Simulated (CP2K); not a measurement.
## A series of single points on Ge

System: Ge (2 atoms in the cell).
Method: Kohn-Sham DFT of a periodic cell, PBEsol, GTH-PBE with UZH-TZVP basis, no spin polarisation (CP2K 2026.2).

The 6 runs differ only in the geometry, by an even scaling of the cell at fixed fractional positions. The structure derives from a Materials Project entry.

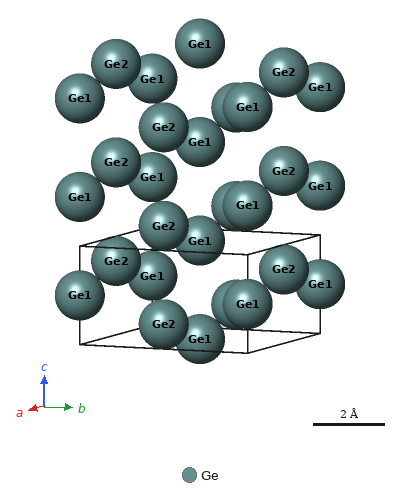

Figure 1. The structure of run 4 (spheres-only view of the cell 2 times as large as that of the calculation, set on its symmetry axes, repeated 1 × 1 × 3, seen slightly off an axis; atoms are numbered from 1 in the order of the input). An atom can appear more than once, as a periodic image.

## Input of run 4
```
&GLOBAL
  PROJECT ge_eos
  RUN_TYPE ENERGY_FORCE
  PRINT_LEVEL LOW
&END GLOBAL
&FORCE_EVAL
  METHOD QS
  STRESS_TENSOR ANALYTICAL
  &DFT
    BASIS_SET_FILE_NAME BASIS_MOLOPT_UZH
    POTENTIAL_FILE_NAME POTENTIAL_UZH
    WFN_RESTART_FILE_NAME previous-RESTART.kp
    &MGRID
      CUTOFF 450
      REL_CUTOFF 60
      NGRIDS 4
    &END MGRID
    &QS
      METHOD GPW
      EPS_DEFAULT 1.0E-10
    &END QS
    &KPOINTS
      SCHEME MONKHORST-PACK 11 11 11
      GAMMA_CENTERED T
      SYMMETRY T
      SYMMETRY_BACKEND SPGLIB
    &END KPOINTS
    &SCF
      SCF_GUESS RESTART
      EPS_SCF 1.0E-6
      MAX_SCF 100
      ADDED_MOS 10
      CHOLESKY OFF
      EPS_EIGVAL 1.0E-7
      &DIAGONALIZATION ON
        ALGORITHM STANDARD
      &END DIAGONALIZATION
      &MIXING ON
        METHOD BROYDEN_MIXING
        ALPHA 0.4
        BETA 1.5
        NBUFFER 8
      &END MIXING
      &SMEAR ON
        METHOD FERMI_DIRAC
        ELECTRONIC_TEMPERATURE 580.23
      &END SMEAR
    &END SCF
    &XC
      &XC_FUNCTIONAL
        &GGA_X_PBE_SOL
        &END GGA_X_PBE_SOL
        &GGA_C_PBE_SOL
        &END GGA_C_PBE_SOL
      &END XC_FUNCTIONAL
    &END XC
    &PRINT
      &KPOINTS ON
      &END KPOINTS
      &MULLIKEN ON
      &END MULLIKEN
      &MO ON
        ENERGIES T
        OCCUPATION_NUMBERS T
        &EACH
          QS_SCF 0
        &END EACH
        ADD_LAST NUMERIC
      &END MO
    &END PRINT
  &END DFT
  &SUBSYS
    &CELL
      ABC 3.9256681137 3.9256681137 3.9256681137
      ALPHA_BETA_GAMMA 97.3769836458 97.3769836463 138.0052006464
      PERIODIC XYZ
    &END CELL
    &COORD
      SCALED
      Ge  0.5000000000 0.5000000000 0.0000000000
      Ge  0.2500000000 0.7500000000 0.5000000000
    &END COORD
    &KIND Ge
      BASIS_SET TZVP-MOLOPT-PBE-GTH-q4
      POTENTIAL GTH-PBE-q4
    &END KIND
    &PRINT
      &ATOMIC_COORDINATES ON
      &END ATOMIC_COORDINATES
      &CELL ON
      &END CELL
      &SYMMETRY ON
      &END SYMMETRY
    &END PRINT
  &END SUBSYS
  &PRINT
    &FORCES ON
    &END FORCES
    &STRESS_TENSOR ON
    &END STRESS_TENSOR
  &END PRINT
&END FORCE_EVAL
```

Command:
```bash
OMP_NUM_THREADS=1 cp2k.psmp -i ge_eos.inp -o ge_eos.out
```

Lattice vectors (Å) and fractional positions of run 4:
```
   3.925668    0.000000    0.000000
  -2.917578    2.626520    0.000000
  -0.504045   -1.313260    3.664991
Ge  0.500000  0.500000  0.000000
Ge  0.250000  0.750000  0.500000
```

Run 2 has the same physical settings and fractional positions; its lattice vectors (Å) are:
```
   3.847134    0.000000    0.000000
  -2.859211    2.573975    0.000000
  -0.493961   -1.286988    3.591671
```

## Results, with one run withheld

```tsv
run	volume per atom (Å³)	free energy per atom, from the lowest run given (meV)	pressure (GPa)
1	17.413	50.08	9.39
2	17.783	?	?
3	18.154	16.98	5.08
4	18.895	1.87	1.58
5	19.265	0.00	0.07
6	19.636	1.45	−1.30
```

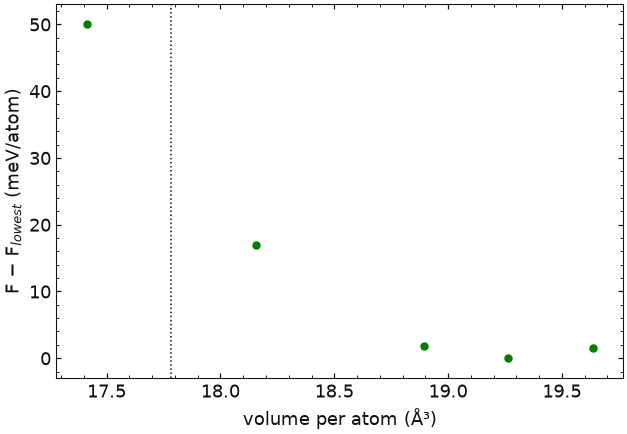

Figure 2. Free energy per atom of the runs given; the dotted line marks run 2.

Fit the runs given and predict run 2.

A cubic polynomial in V^(−2/3) (the Birch–Murnaghan form), fitted to the 5 runs given, misses them by under 0.01 meV per atom. With x = V^(−2/3) − 0.14223 Å⁻², it reads F = 5.2102 + 3298.1 x + 5.2295e+05 x² + 3.8178e+05 x³ (meV per atom). At run 2 it gives 31.07 meV per atom, and the run itself gives 31.04. The slope of the fit gives a pressure −dF/dV of 7.12 GPa there, and the run prints 7.12 GPa. The fit has its minimum at 19.283 Å³ per atom, where V d²F/dV² gives 74.2 GPa. Cell shape and fractional positions are held, so this is the stiffness under even scaling; the relaxed bulk modulus wasn't computed.

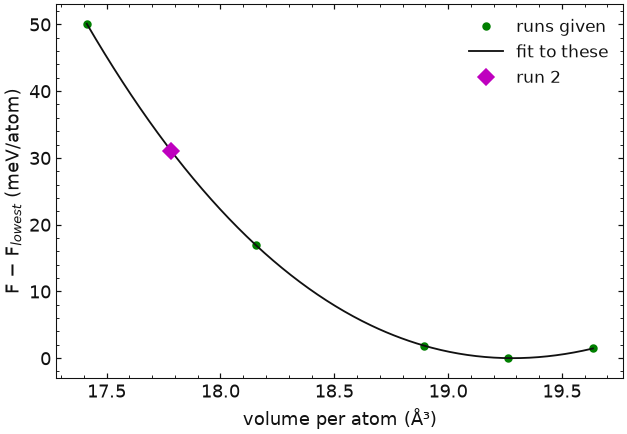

Figure 3. The fit and the withheld run.

## Some lines of the output (run 2)
```
[...]
  Step     Update method      Time    Convergence         Total energy    Change
  Fermi energy:                                                 0.25054942331595
  Total energy:                                                -7.83199336409537
  Total energy (extrapolated to T->0):                         -7.83184784578384
 MO| E(Fermi):            0.250549 a.u.          6.817797 eV
 MO| Band gap:            0.330807 a.u.          9.001724 eV
 MO| Band gap:            0.300274 a.u.          8.170868 eV
 MO| Band gap:            0.263279 a.u.          7.164186 eV
 MO| Band gap:            0.344761 a.u.          9.381426 eV
 MO| Band gap:            0.173540 a.u.          4.722265 eV
 MO| Band gap:            0.140434 a.u.          3.821391 eV
 MO| Band gap:            0.202125 a.u.          5.500095 eV
 MO| Band gap:            0.044644 a.u.          1.214814 eV
 MO| Band gap:            0.052736 a.u.          1.435008 eV
```

Time and hardware: 6 timed runs behind this (PBEsol single point; inputs of 2 atoms) took 19 to 29 s of wall time each (median 24 s), on one thread of Arm Neoverse V2. The hosts were shared, so the times are rough.
